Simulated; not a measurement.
System: GaN, space group F-43m (No. 216).

The given structure:
```xyz
2
Lattice="0.0000 2.2489 2.2489 2.2489 0.0000 2.2489 2.2489 2.2489 0.0000" Properties=species:S:1:pos:R:3 pbc="T T T"
Ga    0.0000    0.0000    0.0000
N     3.3734    3.3734    3.3734
```

Displacement pattern for amplitude 1 (x, y, z for each atom, in the order of the cell):
```csv
atom,x,y,z
Ga1,0.00,-0.20,0.00
N2,0.00,1.00,0.00
```

Calculation: a normal mode of the cell frozen into a crystal at growing amplitude, by plane-wave density functional theory with PAW datasets, free energies less that of the undisturbed cell, pressure positive in compression; scalar-relativistic. Level: r2SCAN, no spin polarisation.

- wave cutoff: 500 eV
- k mesh: 10×10×10
- occupations: Gaussian
- smearing width: 0.05 eV
- k shift: (0, 0, 0) (mesh steps)
- start: relaxed

The points at mode amplitude −0.09, −0.03, 0.06 and 0.12 follow from computed ones by symmetry.

Describe the result: the energy change, force along the mode and pressure against mode amplitude. The mode amplitude takes the values −0.120, −0.090, −0.060, −0.030, 0.000, 0.015, 0.030, 0.045, 0.060, 0.075, 0.090, 0.105, 0.120 Å.

The energy rises on both sides of the starting structure, which is therefore a minimum along this path. The energy change is 131.1 meV/cell at mode amplitude −0.120 Å and 131.1 meV/cell at 0.120 Å; the lowest computed point is at mode amplitude 0.000 Å (0.0 meV/cell), in a single well. The force along the mode falls from 2.15 eV/Å at mode amplitude −0.120 Å to −2.15 eV/Å at 0.120 Å, and changes sign near 0.000 Å. The pressure goes from 2.153 GPa at mode amplitude −0.120 Å to 2.153 GPa at 0.120 Å, not monotonically, with a low of 0.001 GPa at 0.000 Å. The harmonic force constant k (E = k x²/2 near the start) is 18.5 eV/Å².

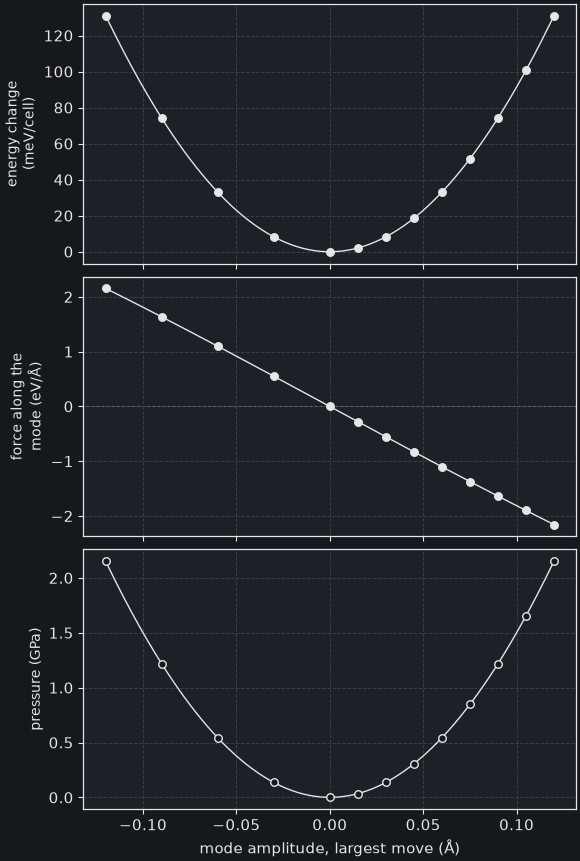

Cost: 9 of the runs behind this (r2SCAN single point; inputs of 2 atoms) took 4.6 to 6 s of wall time each (median 5 s), on 1 to 2 threads of Intel Xeon Platinum 8259CL (Skylake/Cascade Lake) or Intel Xeon Platinum 8375C (Ice Lake). Launch command of the longest: `dft run input.yaml --threads 2 --pin off --max-ram 5120MiB --backend cpu --events-out ev --progress --plain --runs-dir out`. The hosts were shared with other jobs. The program was a development build.
